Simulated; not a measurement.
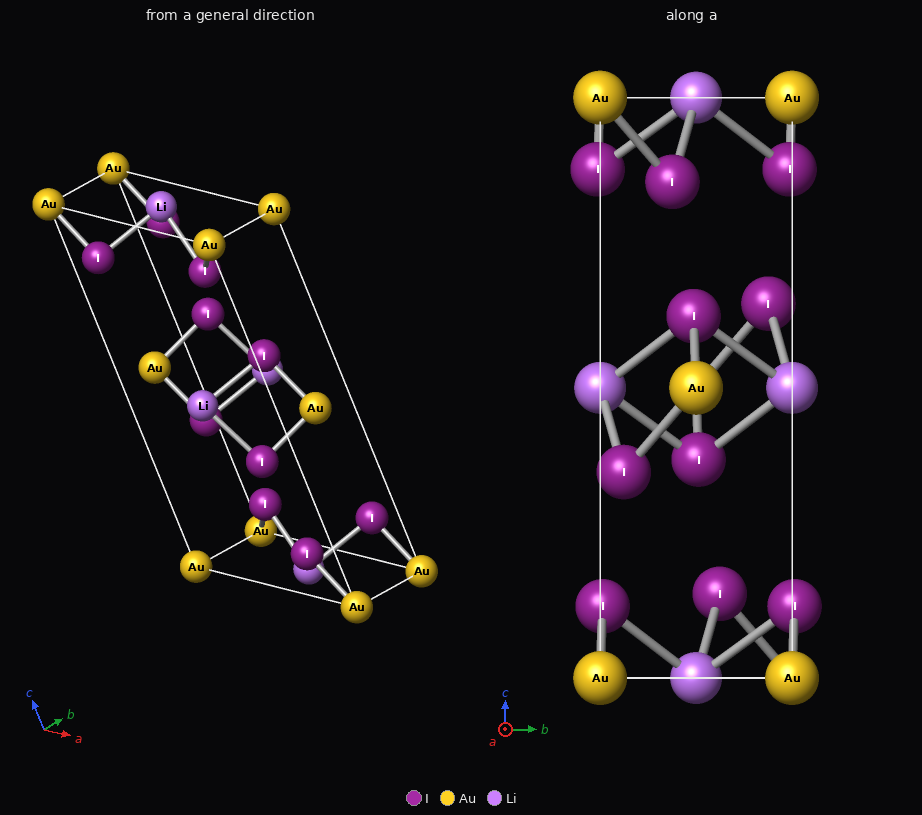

Ball-and-stick drawing of the structure, looking from a general direction and along the a axis. The lines enclose the conventional unit cell; boundary atoms appear with their images.

What composition does the cell have?

LiAuI$_{4}$. The cell holds 2 Li, 2 Au, 8 I, counting shared atoms by their share.

Give the crystal system and centring.

Primitive monoclinic.

State the space group and its number.

P2_1/c (No. 14), with I on 4e, Au on 2a, I on 4e and Li on 2d.

The structure comes from a structure as deposited in the Crystallography Open Database, scaled to 102.0 % of the listed volume. The geometry was optimised with the program, DFT, PAW plane waves, r2SCAN.

At this level of theory the cell isn't at rest (compressed, at 5 GPa), so its distances can differ from those at equilibrium, the more so the softer the solid.

Timing: the run behind this (12 atoms in its input) took 4.6 min (wall time) on 2 threads of Intel Xeon 6975P-C (Granite Rapids), with a peak memory of 2 GiB. The host was shared, and the program was a development build.
